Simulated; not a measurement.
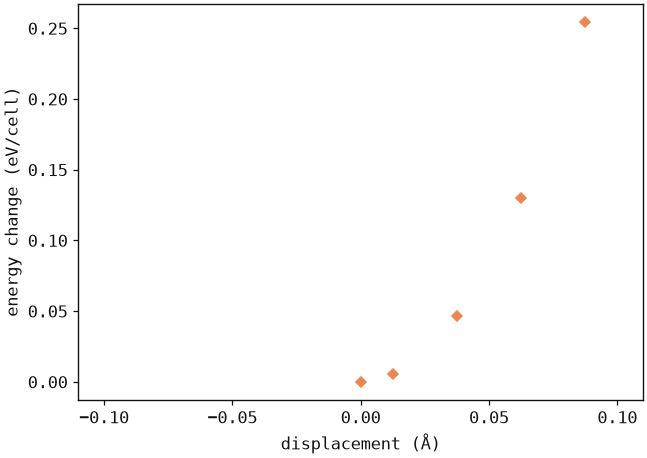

The figure shows the energy change against displacement for WS₂, space group P-3m1 (No. 164).

Starting cell:
```xyz
6
Lattice="3.1459 0.0000 0.0000 -1.5729 2.7244 0.0000 0.0000 0.0000 23.5675" Properties=species:S:1:pos:R:3 pbc="T T T"
W     0.0000    1.8163   14.9553
W     1.5729    0.9081    8.6121
S     0.0000    1.8163    7.0454
S     1.5729    0.9081   13.3875
S     0.0000    1.8163   10.1800
S     1.5729    0.9081   16.5220
```

Calculation: all atoms of one element of a crystal moved along a line, all else fixed, by plane-wave density functional theory with PAW datasets, free energies less that of the undisturbed cell; scalar-relativistic. Level: PBEsol, no spin polarisation.

wave cutoff 420 eV; k mesh 12×12×2; occupations Gaussian; smearing width 0.05 eV; k shift (0, 0, 0) (mesh steps); start relaxed; moved element S; direction (0, 0, 1) (Cartesian unit vector).

The points at displacement −0.075, −0.025, 0.05 and 0.1 follow from computed ones by symmetry.

The points at displacement −0.1000 Å, −0.0750 Å, −0.0500 Å, −0.0250 Å, 0.0250 Å, 0.0500 Å, 0.0750 Å and 0.1000 Å are left out of the plot. What values does the calculation give there?

```json
{"displacement (Å)": "-0.1000", "energy change (eV/cell)": "0.3322"}
{"displacement (Å)": "-0.0750", "energy change (eV/cell)": "0.1871"}
{"displacement (Å)": "-0.0500", "energy change (eV/cell)": "0.0833"}
{"displacement (Å)": "-0.0250", "energy change (eV/cell)": "0.0208"}
{"displacement (Å)": "0.0250", "energy change (eV/cell)": "0.0208"}
{"displacement (Å)": "0.0500", "energy change (eV/cell)": "0.0833"}
{"displacement (Å)": "0.0750", "energy change (eV/cell)": "0.1871"}
{"displacement (Å)": "0.1000", "energy change (eV/cell)": "0.3322"}
```

Cost: 9 of the runs behind this (PBEsol single point; inputs of 6 atoms) took 13 to 20 s of wall time each (median 16 s), on one thread of Intel Xeon Platinum 8488C (Sapphire Rapids). Launch command: `dft run input.yaml --threads 1 --pin off --max-ram 2560MiB --backend cpu --events-out ev --progress --plain --runs-dir out`. The hosts were shared, and the program was a development build.
